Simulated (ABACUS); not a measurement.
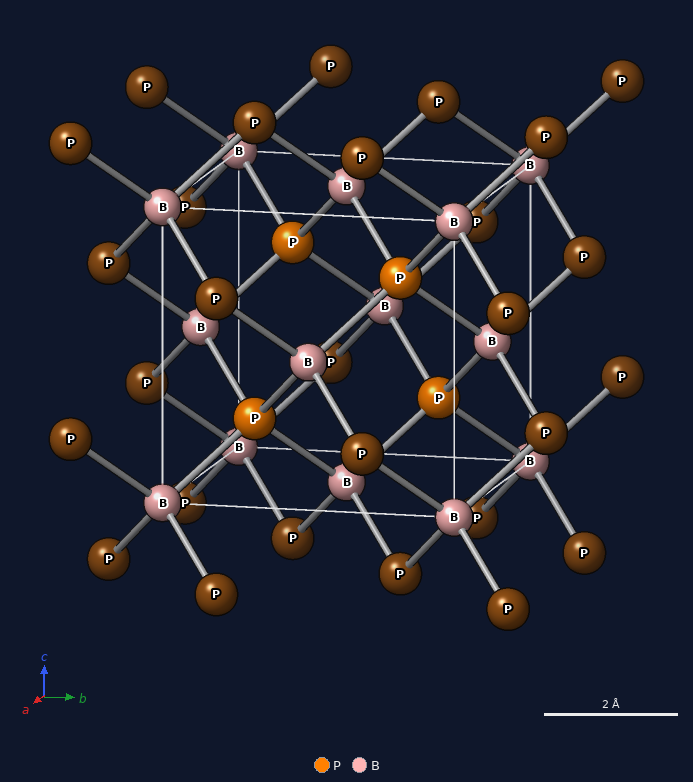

The structure (ball-and-stick view of the cell 4 times as large as that of the calculation, set on its symmetry axes, seen slightly off an axis; neighbours outside the cell are drawn fainter).

**Band-structure run, with input and output: BP (part 1 of 2)**

System: BP (2 atoms in the cell).
Method: Kohn-Sham DFT of a periodic cell, PBE, SG15 ONCV 1.2 PBE, no spin polarisation (ABACUS 3.10.1).

The structure derives from an entry of the Crystallography Open Database.

The program's output:
```
ABACUS v3.10.1

               Atomic-orbital Based Ab-initio Computation at UStc

 ------------------------------------------------------------------------------------

 READING GENERAL INFORMATION
                           global_out_dir = OUT.BP/
                           global_in_card = INPUT
                               pseudo_dir = ./
                              orbital_dir = ./
                                    DSIZE = 4
                                    GSIZE = 1

 READING UNITCELL INFORMATION
                                    ntype = 2
                  lattice constant (Bohr) = 8.57558
              lattice constant (Angstrom) = 4.538

 READING ATOM TYPE 1
                               atom label = P
                      L=0, number of zeta = 3
                      L=1, number of zeta = 3
                      L=2, number of zeta = 2
                      L=3, number of zeta = 1
             number of atom for this type = 1

 READING ATOM TYPE 2
                               atom label = B
                      L=0, number of zeta = 3
                      L=1, number of zeta = 3
                      L=2, number of zeta = 2
                      L=3, number of zeta = 1
             number of atom for this type = 1

                        TOTAL ATOM NUMBER = 2
DIRECT COORDINATES
    atom                   x                   y                   z     mag                  vx                  vy                  vz
taud_P1            0.2500000000        0.2500000000        0.2500000000  0.0000        0.0000000000        0.0000000000        0.0000000000
taud_B1            0.0000000000        0.0000000000        0.0000000000  0.0000        0.0000000000        0.0000000000        0.0000000000

                          Volume (Bohr^3) = 157.663
                             Volume (A^3) = 23.3632

 Lattice vectors: (Cartesian coordinate: in unit of a_0)
                 -0.5                  +0                +0.5
                   +0                +0.5                +0.5
                 -0.5                +0.5                  +0
 Reciprocal vectors: (Cartesian coordinate: in unit of 2 pi/a_0)
                   -1                  -1                  +1
                   +1                  +1                  +1
                   -1                  +1                  -1
 The esolver type has been set to : ksdft_lcao

                PAO radial cut off (Bohr) = 10

 Read in pseudopotential file is P_ONCV_PBE-1.2.upf
                     pseudopotential type = NC
          exchange-correlation functional = PBE
                 nonlocal core correction = 0
                        valence electrons = 5
                                     lmax = 1
                           number of zeta = 0
                     number of projectors = 4
                           L of projector = 0
                           L of projector = 0
                           L of projector = 1
                           L of projector = 1
                PAO radial cut off (Bohr) = 10

 Read in pseudopotential file is B_ONCV_PBE-1.2.upf
                     pseudopotential type = NC
          exchange-correlation functional = PBE
                 nonlocal core correction = 0
                        valence electrons = 3
                                     lmax = 1
                           number of zeta = 0
                     number of projectors = 4
                           L of projector = 0
                           L of projector = 0
                           L of projector = 1
                           L of projector = 1
     initial pseudo atomic orbital number = 0

 SETUP THE ELECTRONS NUMBER
             electron number of element P = 5
       total electron number of element P = 5
             electron number of element B = 3
       total electron number of element B = 3
            AUTOSET number of electrons:  = 8
                           occupied bands = 4
                                   NLOCAL = 58
                                   NBANDS = 14
                                   NBANDS = 14
                                   NLOCAL = 58

 SETUP THE PLANE WAVE BASIS
 energy cutoff for charge/potential (unit:Ry) = 400
            fft grid for charge/potential = [ 40, 40, 40 ]
                        fft grid division = [ 5, 5, 5 ]
        big fft grid for charge/potential = [ 8, 8, 8 ]
                                     nbxx = 128
                                     nrxx = 16000

 SETUP PLANE WAVES FOR CHARGE/POTENTIAL
                    number of plane waves = 21331
                         number of sticks = 1027

 PARALLEL PW FOR CHARGE/POTENTIAL
     PROC   COLUMNS(POT)             PW
        1            257           5333
        2            256           5333
        3            257           5333
        4            257           5332
 --------------- sum -------------------
        4           1027          21331
                            number of |g| = 250
                                  max |g| = 744
                                  min |g| = 3

----------- Double Check Mixing Parameters Begin ------------
mixing_type: broyden
mixing_beta: 0.7
mixing_gg0: 1
mixing_gg0_min: 0.1
mixing_ndim: 8
----------- Double Check Mixing Parameters End ------------

 LATTICE VECTORS: (CARTESIAN COORDINATE: IN UNIT OF A0)
                 -0.5                  +0                +0.5
                   +0                +0.5                +0.5
                 -0.5                +0.5                  +0
                       right hand lattice = 1
                                   NORM_A = 0.707107
                                   NORM_B = 0.707107
                                   NORM_C = 0.707107
                           ALPHA (DEGREE) = 60
                           BETA  (DEGREE) = 60
                           GAMMA (DEGREE) = 60

 The lattice vectors have been changed (STRU_SIMPLE.cif)

(for optimal symmetric configuration:)
                             BRAVAIS TYPE = 3
                     BRAVAIS LATTICE NAME = 03. Cubic F (face-centered)
                                    ibrav = 3
                                    IBRAV = 3
                                  BRAVAIS = FACE CENTERED CUBIC
                       LATTICE CONSTANT A = 1
Original cell was already a primitive cell.
                        ROTATION MATRICES = 48
              PURE POINT GROUP OPERATIONS = 24
                   SPACE GROUP OPERATIONS = 24
                                       C2 = 3
                                       C3 = 8
                                       C4 = 0
                                       C6 = 0
                                       S1 = 6
                                       S3 = 0
                                       S4 = 6
                                       S6 = 0
                              POINT GROUP = T_d
                                       C2 = 3
                                       C3 = 8
                                       C4 = 0
                                       C6 = 0
                                       S1 = 6
                                       S3 = 0
                                       S4 = 6
                                       S6 = 0
               POINT GROUP IN SPACE GROUP = T_d

 SETUP K-POINTS
                                    nspin = 1
                   Input type of k points = Monkhorst-Pack(Gamma)
                                   nkstot = 729
                       right hand lattice = 1
(for reciprocal lattice: )
                             BRAVAIS TYPE = 2
                     BRAVAIS LATTICE NAME = 02. Cubic I (body-centered)
                                    ibrav = 2
                       right hand lattice = 1
(for k-lattice: )
                             BRAVAIS TYPE = 2
                     BRAVAIS LATTICE NAME = 02. Cubic I (body-centered)
                                    ibrav = 2
                       right hand lattice = 1
                        ROTATION MATRICES = 48
                               nkstot_ibz = 35
K-POINTS REDUCTION ACCORDING TO SYMMETRY
     IBZ    DIRECT_X    DIRECT_Y    DIRECT_Z  WEIGHT  ibz2bz
       1  0.00000000  0.00000000  0.00000000  0.0014       0
       2  0.11111111  0.11111111  0.11111111  0.0110       1
       3  0.22222222  0.22222222  0.22222222  0.0110       2
       4  0.33333333  0.33333333  0.33333333  0.0110       3
       5  0.44444444  0.44444444  0.44444444  0.0110       4
       6  0.11111111  0.11111111  0.00000000  0.0082      10
       7  0.22222222  0.22222222  0.11111111  0.0329      11
       8  0.33333333  0.33333333  0.22222222  0.0329      12
       9  0.44444444  0.44444444  0.33333333  0.0329      13
      10 -0.44444444  0.44444444  0.44444444  0.0329      14
      11  0.44444444  0.33333333  0.33333333  0.0329      15
      12  0.22222222  0.22222222  0.33333333  0.0329      16
      13  0.22222222  0.11111111  0.11111111  0.0165      17
      14  0.22222222  0.22222222  0.00000000  0.0082      20
      15  0.33333333  0.11111111  0.33333333  0.0329      21
      16  0.44444444  0.44444444  0.22222222  0.0329      22
      17 -0.33333333  0.44444444  0.44444444  0.0329      23
      18 -0.44444444  0.33333333  0.33333333  0.0329      24
      19  0.44444444  0.22222222  0.22222222  0.0165      25
      20  0.33333333  0.33333333  0.00000000  0.0082      30
      21  0.44444444  0.44444444  0.11111111  0.0329      31
      22 -0.22222222  0.44444444  0.44444444  0.0329      32
      23 -0.33333333  0.33333333  0.33333333  0.0165      33
      24  0.44444444  0.44444444  0.00000000  0.0082      40
      25 -0.11111111  0.44444444  0.44444444  0.0165      41
      26  0.33333333  0.11111111  0.22222222  0.0329     102
      27  0.44444444  0.33333333  0.22222222  0.0658     103
      28 -0.44444444  0.44444444  0.33333333  0.0658     104
      29  0.44444444  0.33333333  0.11111111  0.0329     112
      30 -0.44444444  0.44444444  0.22222222  0.0658     113
[... 5 further k points ...]

                               nkstot now = 35
[... K-POINTS DIRECT COORDINATES: 35 rows ...]

           k-point number in this process = 35
       minimum distributed K point number = 35
[... stars of the k points ...]

[... K-POINTS CARTESIAN COORDINATES: 35 rows ...]

[... K-POINTS DIRECT COORDINATES: 35 rows ...]

 SETUP PLANE WAVES FOR WAVE FUNCTIONS
     energy cutoff for wavefunc (unit:Ry) = 100
              fft grid for wave functions = [ 40, 40, 40 ]
                    number of plane waves = 3695
                         number of sticks = 313

 PARALLEL PW FOR WAVE FUNCTIONS
     PROC   COLUMNS(POT)             PW
        1             78            923
        2             78            923
        3             78            924
        4             79            925
 --------------- sum -------------------
        4            313           3695

 SET NONLOCAL PSEUDOPOTENTIAL PROJECTORS
 SET NONLOCAL PSEUDOPOTENTIAL PROJECTORS
 max number of nonlocal projetors among all species is 4

 -------------------------------------------
 SELF-CONSISTENT
 -------------------------------------------

 SETUP SEARCHING RADIUS FOR PROGRAM TO SEARCH ADJACENT ATOMS
                  longest orb rcut (Bohr) = 7
   longest nonlocal projector rcut (Bohr) = 2.64
                     search radius (Bohr) = 19.3
              searching radius is (Bohr)) = 19.3
         searching radius unit is (Bohr)) = 8.58
                         PeriodicBoundary = 1
                        Radius(unit:lat0) = 2.25
                                   glayer = [ 5, 5, 5 ]
                             glayer_minus = [ 4, 4, 4 ]

Find the coordinate range of the input atom(unit:lat0).
                                  min_tau = [ -4.25, -4, -4 ]
                                  max_tau = [ 4, 4.25, 4.25 ]
                                BoxNumber = [ 9, 9, 9 ]

 SETUP EXTENDED REAL SPACE GRID FOR GRID INTEGRATION
                          real space grid = [ 40, 40, 40 ]
                 big cell numbers in grid = [ 8, 8, 8 ]
             meshcell numbers in big cell = [ 5, 5, 5 ]
                        extended fft grid = [ 12, 12, 12 ]
                dimension of extened grid = [ 33, 33, 33 ]
                            UnitCellTotal = 125
              Atom number in sub-FFT-grid = 2
    Local orbitals number in sub-FFT-grid = 58
                                ParaV.nnr = 102873
                                 init_chg = atomic

 LCAO ALGORITHM --------------- ION=   1  ELEC=   1--------------------------------

 Density error is 0.196155681397
----------------------------------------------------------
     Energy           Rydberg                 eV
----------------------------------------------------------
 E_KohnSham     -18.8963417325       -257.0979189174
 E_Harris       -18.6384471920       -253.5890836826
 E_Fermi        0.6786427821         9.2334087436
----------------------------------------------------------

 LCAO ALGORITHM --------------- ION=   1  ELEC=   2--------------------------------

 Density error is 0.0591430742548
----------------------------------------------------------
     Energy           Rydberg                 eV
----------------------------------------------------------
 E_KohnSham     -18.9215878123       -257.4414094542
 E_Harris       -18.8838245689       -256.9276141690
 E_Fermi        0.7167027817         9.7512416031
```

Launch command: `OMP_NUM_THREADS=1 mpirun -np 4 abacus > log`.
